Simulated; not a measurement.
CdF$_{2}$

```
Cd F
1.0
     2.69400   -2.69400    0.00000
     2.69400    2.69400    0.00000
     0.00000    0.00000    5.22636
Cd F
2 4
Direct
  0.00000 0.00000 0.00000
  0.50000 0.50000 0.50000
  0.00000 0.50000 0.25000
  0.50000 0.00000 0.75000
  0.50000 0.00000 0.25000
  0.00000 0.50000 0.75000
```

Space group I4/mmm; changed on purpose from its base cell (strain +0.000 along x and y, -0.030 along z, atoms carried along); computed pressure about 9 GPa in this cell.

Level of theory: DFT PBE, scalar-relativistic, plane waves, PAW.

> What can the converged valence pseudo-density and electron localisation function tell about the bonding?

Cd–F (2.31 Å): ρ is about 0.34 e/Å³ halfway; the ELF is about 0.10 at the midpoint (no localised pair shows between them).

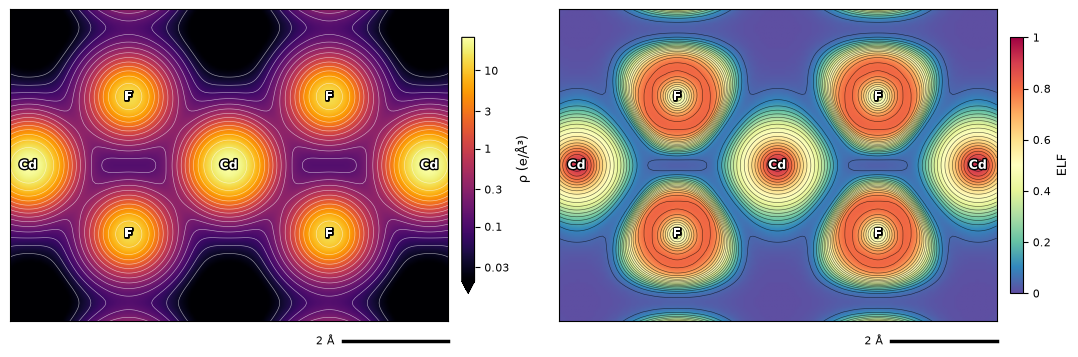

Computed valence pseudo-density and electron localisation function on the (010) plane of the conventional cell, in this order. 

Core electrons are frozen (PAW), and the valence fields are smoothed inside the atomic spheres.

The PBE single point behind this (3 atoms in its input) took 3.2 s (wall time) on one thread of Arm Neoverse V1, with a peak memory of 0.32 GiB. Launch command: `dft run input.yaml --threads 1 --pin off --max-ram 2560MiB --backend cpu --events-out ev --progress --plain --runs-dir out`. The host was shared, and the program was a development build.
